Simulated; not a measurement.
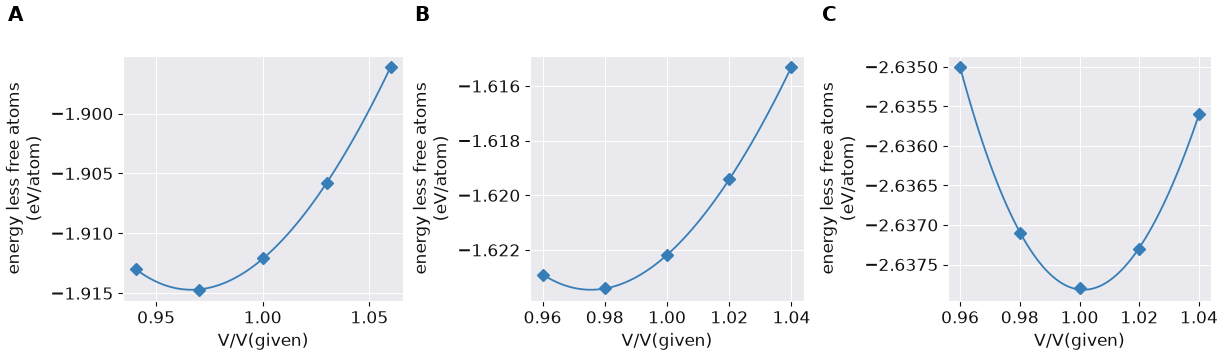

Each panel shows the energy less free atoms against V/V(given) for one of these solids: Ca, Fm-3m (No. 225), 43.6 Å³/atom; NaI, F-43m (No. 216), 45.9 Å³/atom; Sr, P6_3/mmc (No. 194), 56.7 Å³/atom.

How it was computed, with an electronic-structure code: periodic Kohn-Sham DFT of a crystal at fixed atoms, scaled to the stated factor times the given cell; pressure positive in compression, energy less spherical unpolarised free atoms. Level: PBE.

**Which panel belongs to which solid?**

A is Ca (energy less free atoms from −1.9147 eV/atom to −1.8961 eV/atom, V0 42.17 Å³/atom, B0 17.2 GPa); B is Sr (energy less free atoms from −1.6234 eV/atom to −1.6153 eV/atom, V0 55.32 Å³/atom, B0 12.4 GPa); C is NaI (energy less free atoms from −2.6378 eV/atom to −2.6350 eV/atom, V0 46 Å³/atom, B0 10.9 GPa).

For NaI, limits of the calculation: no spin-orbit coupling on heavy atoms.

For Sr, limits of the calculation: the atomic fractions, and in a volume scan the shape, are frozen while scaling, which makes layered, chain and framework solids too stiff.

Cost: 15 timed runs behind this took 0.93 to 15 s of wall time each (median 6.2 s), on one thread (processor not recorded). The program was a development build.
